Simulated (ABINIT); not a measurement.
**Run report: ZrH$_{2}$, geometry relaxation (part 1 of 3)**

The run: geometry relaxation of ZrH$_{2}$ (Fm-3m, 3 atoms in the cell). Method and program: Kohn-Sham DFT of a periodic cell, LDA, PseudoDojo NC SR LDA v0.4.1 standard, no spin polarisation (ABINIT 10.8.3).

The structure derives from a Materials Project entry.

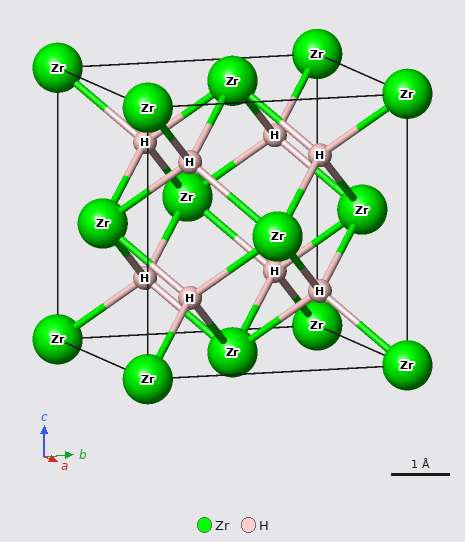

Figure 1. The starting structure (ball-and-stick view of the cell 4 times as large as that of the calculation, set on its symmetry axes, seen slightly off an axis). An atom can appear more than once, as a periodic image. Near neighbours in the periodic cell (some may lie outside the picture): Zr has 8 H at 2.09 Å; H has 4 Zr at 2.09 Å.

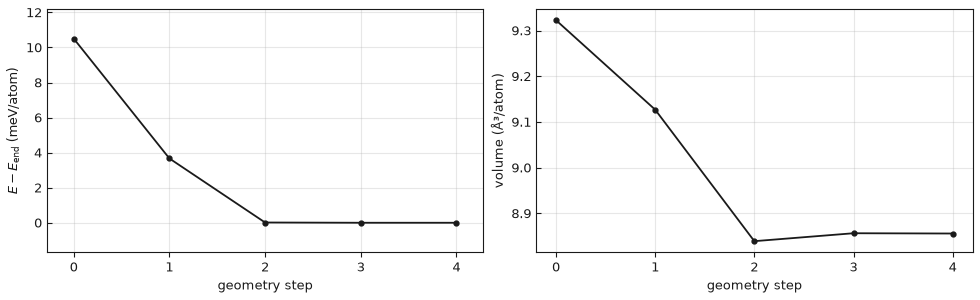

Figure 2. Progress of the relaxation, step by step (steps are counted from 0).

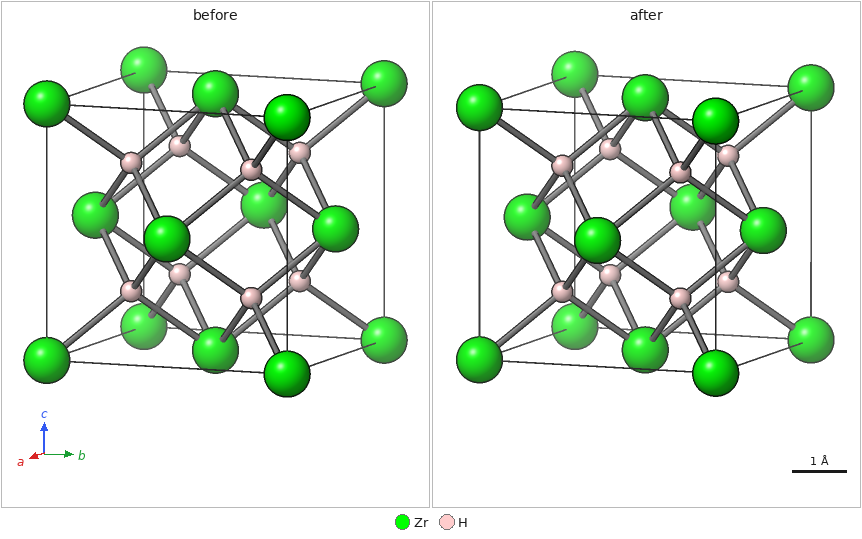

Figure 3. Before (left) and after (right) the relaxation, at one scale (ball-and-stick view of the cell 4 times as large as that of the calculation, set on its symmetry axes, seen slightly off an axis). The energy falls by 10.5 meV per atom in 4 geometry steps. All forces vanish by symmetry, so only the cell relaxes. The atoms keep their places relative to the cell (all moves are under 0.005 Å). The volume changes by −5.0 %, with a = b = c 4.818 → 4.737 Å (−1.7 %). Among the contacts that change: Zr1–H2 2.086 → 2.051 Å. The space group stays Fm-3m (No. 225). (Atoms are counted from 1 in the order of the input.)

The input that produced these results follows, with the program's output.

**Input**
```
# Pseudopotentials
pp_dirpath "./"
pseudos "Zr.upf, H.upf"

# Structure
acell 3*1.0 Angstrom
rprim
     0.0000000000     2.4092250000     2.4092250000
     2.4092250000     0.0000000000     2.4092250000
     2.4092250000     2.4092250000     0.0000000000
ntypat 2
znucl 40 1
natom 3
typat 1 2 2
chkprim 0
chksymtnons 0
tolsym 1.0e-6
xred
            0.0            0.0            0.0
            1/4            1/4            1/4
            3/4            3/4            3/4

# Plane-wave basis
ecut 1006.821291 eV
ecutsm 0.5

# k points
kptopt 1
ngkpt 8 8 8
nshiftk 1
shiftk 0.0 0.0 0.0

# Exchange and correlation
ixc 7

# Bands and occupations
nband 11
occopt 3
tsmear 0.05 eV

# SCF cycle
nstep 80
tolvrs 1.0e-12

# Output
iomode 3
prteig 0
prtebands 0
prtwf 0
prtden 0

# Relaxation
ionmov 2
optcell 2
ntime 50
tolmxf 2.0e-5
dilatmx 1.08
```

Run as:
```bash
mpirun --bind-to none -np 4 abinit run.abi > log 2>&1
```

**Log**
```
.Version 10.8.3 of ABINIT
 Symmetries : space group Fm -3 m (#225); Bravais cF (face-center cubic)
================================================================================
 Values of the parameters that define the memory need of the present run
     intxc =       0    ionmov =       2      iscf =       7    lmnmax =       6
     lnmax =       6     mgfft =      40  mpssoang =       3    mqgrid =    3001
     natom =       3  nloc_mem =       1    nspden =       1   nspinor =       1
    nsppol =       1      nsym =      48    n1xccc =    2501    ntypat =       2
    occopt =       3   xclevel =       1
       mpw =        2593          nfft =       64000          nkpt =          29
================================================================================
================================================================================

--------------------------------------------------------------------------------
------------- Echo of variables that govern the present computation ------------
--------------------------------------------------------------------------------
 -outvars: echo values of preprocessed input variables --------
            acell      1.8897261259E+00  1.8897261259E+00  1.8897261259E+00 Bohr
              amu      9.12240000E+01  1.00794000E+00
          chkprim           0
      chksymtnons           0
          dilatmx      1.08000000E+00
             ecut      3.70000000E+01 Hartree
           ecutsm      5.00000000E-01 Hartree
           ionmov           2
              ixc           7
         kptrlatt        8    0    0      0    8    0      0    0    8
          kptrlen      5.15087740E+01
            natom           3
            nband          11
            ngfft          40      40      40
             nkpt          29
            nstep          80
             nsym          48
            ntime          50
           ntypat           2
           occopt           3
          optcell           2
           prtden           0
        prtebands           0
           prteig           0
            prtwf           0
            rprim      0.0000000000E+00  2.4092250000E+00  2.4092250000E+00
                       2.4092250000E+00  0.0000000000E+00  2.4092250000E+00
                       2.4092250000E+00  2.4092250000E+00  0.0000000000E+00
          spgroup         225
           tolmxf      2.00000000E-05
           tolsym      1.00000000E-06
           tolvrs      1.00000000E-12
           tsmear      1.83746611E-03 Hartree
            typat      1  2  2
           xangst      0.0000000000E+00  0.0000000000E+00  0.0000000000E+00
                       1.2046125000E+00  1.2046125000E+00  1.2046125000E+00
                       3.6138375000E+00  3.6138375000E+00  3.6138375000E+00
            xcart      0.0000000000E+00  0.0000000000E+00  0.0000000000E+00
                       2.2763877128E+00  2.2763877128E+00  2.2763877128E+00
                       6.8291631385E+00  6.8291631385E+00  6.8291631385E+00
             xred      0.0000000000E+00  0.0000000000E+00  0.0000000000E+00
                       2.5000000000E-01  2.5000000000E-01  2.5000000000E-01
                       7.5000000000E-01  7.5000000000E-01  7.5000000000E-01
            znucl       40.00000    1.00000

================================================================================

 chkinp: Checking input parameters for consistency.

================================================================================
== DATASET  1 ==================================================================

--- !DatasetInfo
iteration_state: {dtset: 1, }
dimensions: {natom: 3, nkpt: 29, mband: 11, nsppol: 1, nspinor: 1, nspden: 1, mpw: 2593, }
cutoff_energies: {ecut:  37.0, pawecutdg:  -1.0, }
electrons: {nelect:   1.40000000E+01, charge:   0.00000000E+00, occopt:   3.00000000E+00, tsmear:   1.83746611E-03, }
meta: {optdriver: 0, ionmov: 2, optcell: 2, iscf: 7, paral_kgb: 0, }
...

 Exchange-correlation functional for the present dataset will be:
  LDA: Perdew-Wang 92 LSD fit to Ceperley-Alder data - ixc=7
  J.P.Perdew and Y.Wang, PRB 45, 13244 (1992)

 Real(R)+Recip(G) space primitive vectors, cartesian coordinates (Bohr,Bohr^-1):
 R(1)=  0.0000000  4.5527754  4.5527754  G(1)= -0.1098231  0.1098231  0.1098231
 R(2)=  4.5527754  0.0000000  4.5527754  G(2)=  0.1098231 -0.1098231  0.1098231
 R(3)=  4.5527754  4.5527754  0.0000000  G(3)=  0.1098231  0.1098231 -0.1098231
 Unit cell volume ucvol=  1.8873771E+02 bohr^3
 Angles (23,13,12)=  6.00000000E+01  6.00000000E+01  6.00000000E+01 degrees

 getcut: wavevector=  0.0000  0.0000  0.0000  ngfft=  40  40  40
         ecut(hartree)=     43.157   => boxcut(ratio)=   2.10077

--- Pseudopotential description ------------------------------------------------
- pspini: atom type   1  psp file is ./Zr.upf
  40.00000  12.00000  180309                  znucl, zion, pspdat
12 -1012 2 -1 1584                            pspcod,pspxc,lmax,lloc,mmax
     nproj     2     2     2

- pspini: atom type   2  psp file is ./H.upf
   1.00000   1.00000  180309                  znucl, zion, pspdat
12 -1012 1 -1 1180                            pspcod,pspxc,lmax,lloc,mmax
     nproj     2     1     0

   2.74175321E+02                                ecore*ucvol(ha*bohr**3)
--------------------------------------------------------------------------------

================================================================================

=== [ionmov= 2] Broyden-Fletcher-Goldfarb-Shanno method (forces)
================================================================================

--- Iteration: ( 1/50) Internal Cycle: (1/1)
--------------------------------------------------------------------------------

---SELF-CONSISTENT-FIELD CONVERGENCE--------------------------------------------

--- !BeginCycle
iteration_state: {dtset: 1, itime: 1, icycle: 1, }
solver: {iscf: 7, nstep: 80, nline: 4, wfoptalg: 0, }
tolerances: {tolvrs: 1.00E-12, }
...

     iter   Etot(hartree)      deltaE(h)  residm     vres2
 ETOT  1  -51.869520025492    -5.187E+01 7.731E-02 1.510E+02
 ETOT  2  -51.902840911759    -3.332E-02 1.312E-02 1.655E+01
 ETOT  3  -51.904862053030    -2.021E-03 2.269E-03 2.569E-02
 ETOT  4  -51.904866044018    -3.991E-06 1.154E-03 1.273E-03
 ETOT  5  -51.904866122929    -7.891E-08 4.706E-04 4.420E-06
 ETOT  6  -51.904866123322    -3.933E-10 4.710E-04 4.613E-08
 ETOT  7  -51.904866123327    -4.981E-12 2.296E-04 4.739E-11
 ETOT  8  -51.904866123325     2.160E-12 2.119E-04 4.360E-13

 At SCF step    8       vres2   =  4.36E-13 < tolvrs=  1.00E-12 =>converged.

 Cartesian components of stress tensor (hartree/bohr^3)
  sigma(1 1)=  2.34951569E-04  sigma(3 2)=  0.00000000E+00
  sigma(2 2)=  2.34951569E-04  sigma(3 1)=  0.00000000E+00
  sigma(3 3)=  2.34951569E-04  sigma(2 1)=  0.00000000E+00

--- !ResultsGS
iteration_state: {dtset: 1, itime: 1, icycle: 1, }
comment   : Summary of ground state results
lattice_vectors:
- [  0.0000000,   4.5527754,   4.5527754, ]
- [  4.5527754,   0.0000000,   4.5527754, ]
- [  4.5527754,   4.5527754,   0.0000000, ]
lattice_lengths: [   6.43860,    6.43860,    6.43860, ]
lattice_angles: [ 60.000,  60.000,  60.000, ] # degrees, (23, 13, 12)
lattice_volume:   1.8873771E+02
convergence: {deltae:  2.160E-12, res2:  4.360E-13, residm:  2.119E-04, diffor: null, }
etotal    :  -5.19048661E+01
entropy   :   0.00000000E+00
fermie    :   3.57419836E-01
cartesian_stress_tensor: # hartree/bohr^3
- [  2.34951569E-04,   0.00000000E+00,   0.00000000E+00, ]
- [  0.00000000E+00,   2.34951569E-04,   0.00000000E+00, ]
- [  0.00000000E+00,   0.00000000E+00,   2.34951569E-04, ]
pressure_GPa:  -6.9125E+00
xred      :
- [  0.0000E+00,   0.0000E+00,   0.0000E+00, Zr]
- [  2.5000E-01,   2.5000E-01,   2.5000E-01,  H]
- [  7.5000E-01,   7.5000E-01,   7.5000E-01,  H]
cartesian_forces: # hartree/bohr
- [ -0.00000000E+00,  -0.00000000E+00,  -0.00000000E+00, ]
- [ -0.00000000E+00,  -0.00000000E+00,  -0.00000000E+00, ]
- [ -0.00000000E+00,  -0.00000000E+00,  -0.00000000E+00, ]
force_length_stats: {min:   0.00000000E+00, max:   0.00000000E+00, mean:   0.00000000E+00, }
...

 Integrated electronic density in atomic spheres:
 ------------------------------------------------
 Atom  Sphere_radius  Integrated_density
    1        2.00000          8.40191804
    2        2.00000          1.63860959
    3        2.00000          1.63860959

---OUTPUT-----------------------------------------------------------------------

 Cartesian coordinates (xcart) [bohr]
  0.00000000000000E+00  0.00000000000000E+00  0.00000000000000E+00
  2.27638771284509E+00  2.27638771284509E+00  2.27638771284509E+00
  6.82916313853527E+00  6.82916313853527E+00  6.82916313853527E+00
 Reduced coordinates (xred)
  0.00000000000000E+00  0.00000000000000E+00  0.00000000000000E+00
  2.50000000000000E-01  2.50000000000000E-01  2.50000000000000E-01
  7.50000000000000E-01  7.50000000000000E-01  7.50000000000000E-01
 Cartesian forces (fcart) [Ha/bohr]; max,rms= 0.00000E+00 0.00000E+00 (free atoms)
 -0.00000000000000E+00 -0.00000000000000E+00 -0.00000000000000E+00
 -0.00000000000000E+00 -0.00000000000000E+00 -0.00000000000000E+00
 -0.00000000000000E+00 -0.00000000000000E+00 -0.00000000000000E+00
 Gradient of E wrt nuclear positions in reduced coordinates (gred)
  0.00000000000000E+00  0.00000000000000E+00  0.00000000000000E+00
  0.00000000000000E+00  0.00000000000000E+00  0.00000000000000E+00
  0.00000000000000E+00  0.00000000000000E+00  0.00000000000000E+00
 Scale of Primitive Cell (acell) [bohr]
  1.88972612590778E+00  1.88972612590778E+00  1.88972612590778E+00
 Real space primitive translations (rprimd) [bohr]
  0.00000000000000E+00  4.55277542569018E+00  4.55277542569018E+00
  4.55277542569018E+00  0.00000000000000E+00  4.55277542569018E+00
  4.55277542569018E+00  4.55277542569018E+00  0.00000000000000E+00
 Unitary Cell Volume (ucvol) [Bohr^3]=  1.88737709836429E+02
 Angles (23,13,12)= [degrees]
  6.00000000000000E+01  6.00000000000000E+01  6.00000000000000E+01
 Lengths [Bohr]
  6.43859675344999E+00  6.43859675344999E+00  6.43859675344999E+00
 Stress tensor in cartesian coordinates (strten) [Ha/bohr^3]
  2.34951569157992E-04  0.00000000000000E+00  0.00000000000000E+00
  0.00000000000000E+00  2.34951569157994E-04  0.00000000000000E+00
  0.00000000000000E+00  0.00000000000000E+00  2.34951569157996E-04
 Total energy (etotal) [Ha]= -5.19048661233252E+01

--- Iteration: ( 2/50) Internal Cycle: (1/1)
--------------------------------------------------------------------------------

---SELF-CONSISTENT-FIELD CONVERGENCE--------------------------------------------

--- !BeginCycle
iteration_state: {dtset: 1, itime: 2, icycle: 1, }
solver: {iscf: 7, nstep: 80, nline: 4, wfoptalg: 0, }
tolerances: {tolvrs: 1.00E-12, }
...

     iter   Etot(hartree)      deltaE(h)  residm     vres2
 ETOT  1  -51.904222159783    -5.190E+01 5.537E-04 1.481E+01
 ETOT  2  -51.905516203180    -1.294E-03 2.410E-04 8.372E-01
 ETOT  3  -51.905617926368    -1.017E-04 3.937E-05 2.527E-02
 ETOT  4  -51.905619892508    -1.966E-06 3.758E-05 1.476E-04
 ETOT  5  -51.905619900938    -8.429E-09 1.214E-05 9.015E-07
 ETOT  6  -51.905619901005    -6.743E-11 1.178E-05 2.087E-10
 ETOT  7  -51.905619901004     1.506E-12 5.707E-06 5.257E-12
 ETOT  8  -51.905619901004    -5.258E-13 5.704E-06 5.384E-15

 At SCF step    8       vres2   =  5.38E-15 < tolvrs=  1.00E-12 =>converged.

 Cartesian components of stress tensor (hartree/bohr^3)
  sigma(1 1)=  1.43853588E-04  sigma(3 2)=  0.00000000E+00
  sigma(2 2)=  1.43853588E-04  sigma(3 1)=  0.00000000E+00
  sigma(3 3)=  1.43853588E-04  sigma(2 1)=  0.00000000E+00

--- !ResultsGS
iteration_state: {dtset: 1, itime: 2, icycle: 1, }
comment   : Summary of ground state results
lattice_vectors:
- [  0.0000000,   4.5206850,   4.5206850, ]
- [  4.5206850,   0.0000000,   4.5206850, ]
- [  4.5206850,   4.5206850,   0.0000000, ]
lattice_lengths: [   6.39321,    6.39321,    6.39321, ]
lattice_angles: [ 60.000,  60.000,  60.000, ] # degrees, (23, 13, 12)
lattice_volume:   1.8477479E+02
convergence: {deltae: -5.258E-13, res2:  5.384E-15, residm:  5.704E-06, diffor: null, }
etotal    :  -5.19056199E+01
entropy   :   0.00000000E+00
fermie    :   3.66681497E-01
cartesian_stress_tensor: # hartree/bohr^3
- [  1.43853588E-04,   0.00000000E+00,   0.00000000E+00, ]
- [  0.00000000E+00,   1.43853588E-04,   0.00000000E+00, ]
- [  0.00000000E+00,   0.00000000E+00,   1.43853588E-04, ]
pressure_GPa:  -4.2323E+00
xred      :
- [  0.0000E+00,   0.0000E+00,   0.0000E+00, Zr]
- [  2.5000E-01,   2.5000E-01,   2.5000E-01,  H]
- [  7.5000E-01,   7.5000E-01,   7.5000E-01,  H]
cartesian_forces: # hartree/bohr
- [ -0.00000000E+00,  -0.00000000E+00,  -0.00000000E+00, ]
- [ -0.00000000E+00,  -0.00000000E+00,  -0.00000000E+00, ]
- [ -0.00000000E+00,  -0.00000000E+00,  -0.00000000E+00, ]
force_length_stats: {min:   0.00000000E+00, max:   0.00000000E+00, mean:   0.00000000E+00, }
...

 Integrated electronic density in atomic spheres:
 ------------------------------------------------
 Atom  Sphere_radius  Integrated_density
    1        2.00000          8.39285892
    2        2.00000          1.65743714
    3        2.00000          1.65743714

---OUTPUT-----------------------------------------------------------------------
```

Timing: the LDA cell relaxation behind this (3 atoms in its input) needed 24 s on 4 MPI ranks of Intel Xeon Platinum 8488C (Sapphire Rapids). The host was shared with other jobs.
